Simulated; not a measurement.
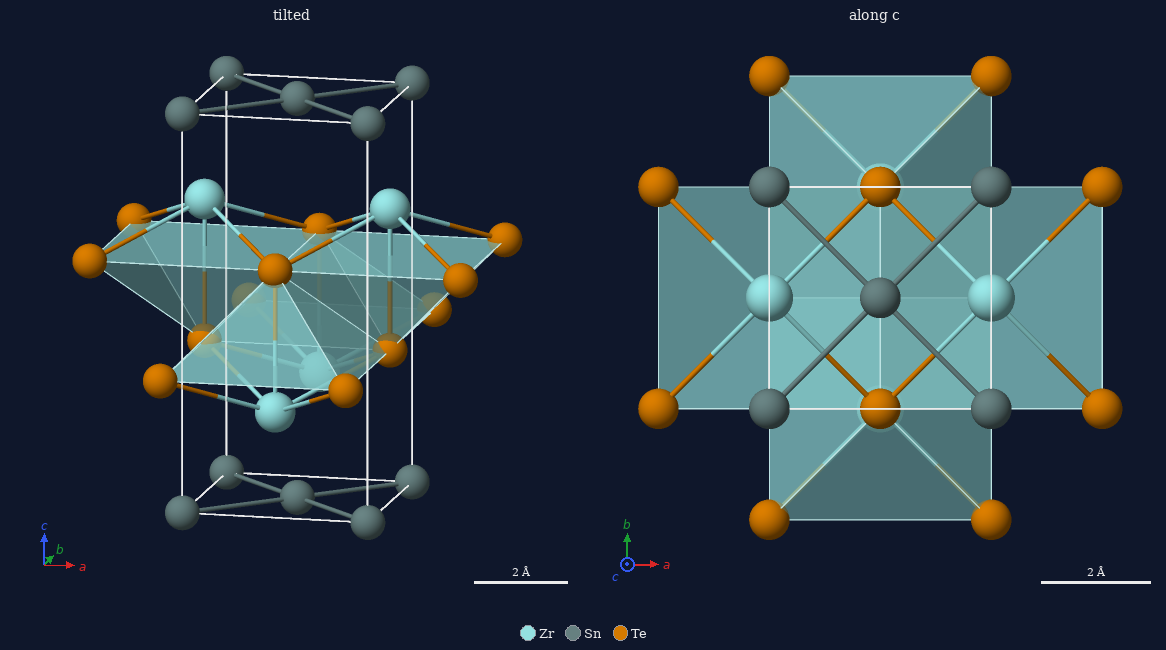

Structure drawing (polyhedral), viewed slightly off an axis and along the c axis. The conventional unit cell is outlined; an atom on or near a face, edge or corner is repeated at each equivalent position. Some atoms of the next cells are drawn as well.

ZrSnTe, PbFCl type, space group P4/nmm (No. 129), a = 4.104 Å, b = 4.104 Å, c = 8.800 Å, α = 90.00°, β = 90.00°, γ = 90.00°. Starting structure: a structure listed in the Materials Project. Earlier steps of the study may have refined or changed the cell and positions. It went into a calculation with the program.

This one geometry was computed with an electronic-structure code (DFT, plane waves, PAW) at four levels of theory: PBE with spin-orbit coupling, r2SCAN, PBE and PBEsol.

**Which level gives the highest pressure at this volume, and what does that say about its equilibrium volume?**

Highest: PBE with spin-orbit coupling (0.0 GPa) and PBE (0.0 GPa), which points to the largest equilibrium volume. Lowest, with the smallest volume: PBEsol (-3.7 GPa). Levels within 0.5 GPa of each other can't be told apart.

**How does the band gap change with the level of theory?**

All levels give a metal.

**Collect the results in a table.**

| level | cutoff (eV) | k-mesh of the run's cell | gap (eV) | pressure (GPa) |
| --- | --- | --- | --- | --- |
| PBE with spin-orbit coupling | 420 | 10×10×4 | metal | 0.0 |
| r2SCAN | 500 | 10×10×4 | metal | -0.6 |
| PBE | 420 | 10×10×4 | metal | 0.0 |
| PBEsol | 420 | 10×10×4 | metal | -3.7 |

Gaps are taken on the k-mesh, the band path or extra points of each run.

Wall time of the runs with 6 atoms in the input: PBEsol single point, 82 s; PBE single point, 83 s; r2SCAN single point, 2 min; PBE single point with spin-orbit coupling, 4.2 min. They ran on one thread of Intel Xeon 6975P-C (Granite Rapids). Launch command: `dft run input.yaml --threads 1 --pin off --max-ram 2560MiB --backend cpu --events-out ev --progress --plain --runs-dir out`. This isn't a like-for-like benchmark. The hosts were shared, so the times are rough. The program was a development build.
